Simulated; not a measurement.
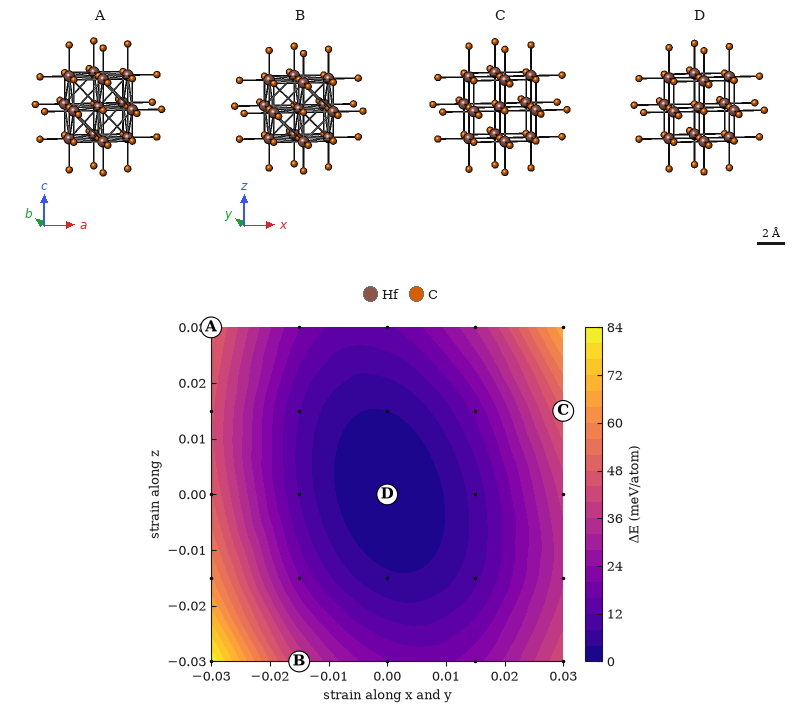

Energy scan for solid HfC (Fm-3m), in which the cell is strained equally along x and y and separately along z, with the atoms kept at their fractional coordinates. x, y and z are the Cartesian axes of the input. The map is interpolated between the computed points (dots). The lettered frames are marked on it. The picture is a ball-and-stick view of the conventional cell (4 times the calculation's cell), seen along the b axis, with a slight tilt. Lengths and directions refer to the drawn axes.

Computed with an electronic-structure code, DFT PBE, scalar-relativistic, plane waves, PAW. (plane-wave cutoff 420 eV; k-point mesh 18 × 18 × 18; occupations gaussian; smearing width 0.15 eV; no spin polarisation). Energies (free energies at the smearing named) are counted from the cell as listed in its source, which wasn't relaxed.

> Where is the lowest point of the map, and what else does it tell?

In pairs of (strain along x and y; strain along z): the lowest computed point lies at (0.000, 0.000) (0.0 meV/atom), the highest at (−0.030, −0.030) (83.0 meV/atom). The valley is tilted: raising the in-plane strain is made harder by raising the strain along z. Over the ranges scanned the energy rises more along the first axis, the in-plane strain. The pressure runs from −17.3 GPa at (0.030, 0.030) to 25.9 GPa at (−0.030, −0.030). The frames lie at A (−0.030, 0.030): 49.4 meV/atom, B (−0.015, −0.030): 39.3 meV/atom, C (0.030, 0.015): 48.5 meV/atom, D (0.000, 0.000): 0.0 meV/atom.

Run times: 25 of the runs behind this (PBE single point; inputs of 2 atoms) needed 4.1 to 15 s of wall time each (median 9.9 s), on one thread of Arm Neoverse V1 or Arm Neoverse V2. Launch command: `dft run input.yaml --threads 1 --pin off --max-ram 2560MiB --backend cpu --events-out ev --progress --plain --runs-dir out`. The hosts were shared, so the times are rough. The program was a development build.
